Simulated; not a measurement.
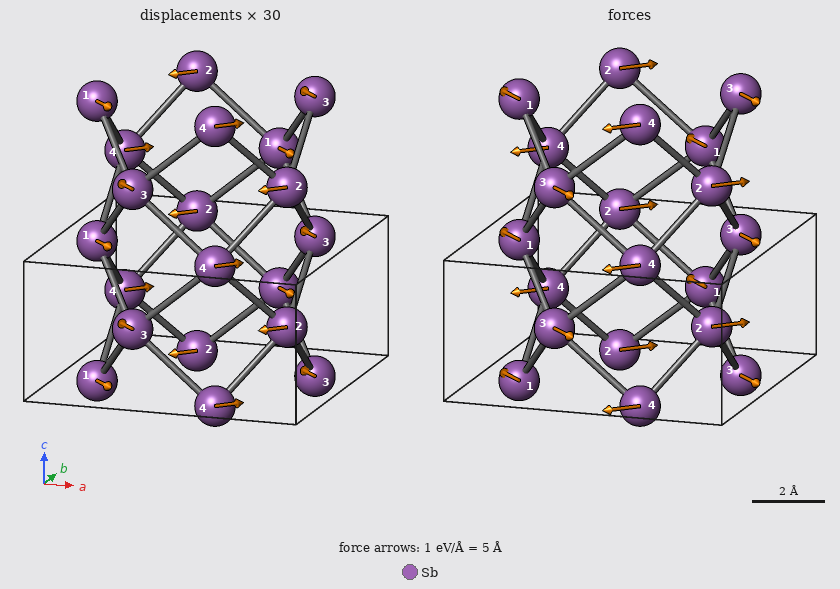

Left: a symmetric starting cell of Sb, with orange arrows for the displacements applied to it (without the part that the change of the cell carries along). Right: the displaced structure with the computed forces. Besides, the cell is strained by +0.7 % along c and +2.2 % across it (volume +5.1 %). A ball-and-stick model of the conventional cell (2 times the calculation's cell), repeated 1 × 1 × 2 with one cell outlined, seen slightly off an axis. Lengths and directions refer to the drawn axes.

Level of theory: DFT PBEsol, scalar-relativistic, plane waves, PAW. Set-up: plane-wave cutoff 420 eV; k-point mesh 12 × 12 × 12; occupations gaussian; smearing width 0.1 eV; no spin polarisation.

Q: Where do the forces point?

A: Atoms are displaced by 0.03 Å relative to the cell: Sb3 0.03 Å along [−1 1 0]. No relaxation follows. The starting cell wasn't computed here and needn't be at equilibrium, so the pressure needn't be due to the change alone. Among the bonded contacts that change: Sb–Sb 3.170 → 3.253 Å. The space group stays I4/mcm (No. 140). The pressure is −2.8 GPa (not all of it need come from the change, since the unchanged cell can be under pressure at this level too). The principal stresses (compression positive) are −3.1 GPa along c and −2.7 GPa across it. The largest forces, 0.24 eV/Å, act on Sb1, Sb2, Sb3 and Sb4; on Sb2 it points along [1 1 0]. The forces point straight back along the displacements (cosine −1.00).

Time and hardware: the PBEsol single point behind this (4 atoms in its input) took 93 s of wall time on one thread (processor not recorded). Launch command: `dft run input.yaml --threads 1 --pin off --max-ram 1331MiB --backend cpu --events-out ev --progress --plain --runs-dir out`. The program was a development build.
